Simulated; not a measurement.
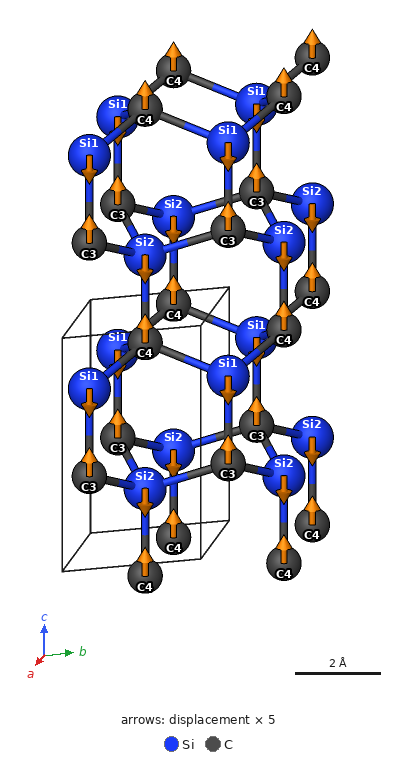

A symmetric starting cell of SiC (made from another compound by putting C in place of Ge). The orange arrows show how the atoms are displaced (without the part that the change of the cell carries along), magnified 5 times. Besides, the cell is strained by +8.5 % along c and −0.5 % across it (volume +7.3 %). A ball-and-stick model of the cell of the calculation, repeated 2 × 2 × 2 with one cell outlined, seen slightly off an axis.

Level of theory: DFT PBE, scalar-relativistic, plane waves, PAW. Settings: plane-wave cutoff 420 eV; k-point mesh 12 × 12 × 6; occupations gaussian; smearing width 0.01 eV; no spin polarisation.

> Describe the displacements and the computed response.

Atoms are displaced by 0.14 Å relative to the cell: C3 0.14 Å along +c, Si2 0.14 Å along −c. No relaxation follows. The starting cell wasn't computed here and needn't be at equilibrium, so pressure and forces aren't due to the change alone. The pressure is −35.8 GPa (not all of it need come from the change, since the unchanged cell can be under pressure at this level too). The principal stresses (compression positive) are −57.7 GPa along c and −24.8 GPa across it. The largest forces, 2.8 eV/Å, act on Si1, Si2, C3 and C4; on C3 it points along −c. The forces point straight back along the displacements (cosine −1.00). Near-neighbour distances before and after: C–Si 2.122 → 2.254 Å, C–Si 2.138 → 2.031 Å. The space group stays P6_3mc (No. 186).

The PBE single point behind this (4 atoms in its input) needed 11 s on one thread (processor not recorded). Launch command: `dft run input.yaml --threads 1 --pin off --max-ram 1331MiB --backend cpu --events-out ev --progress --plain --runs-dir out`. The program was a development build.
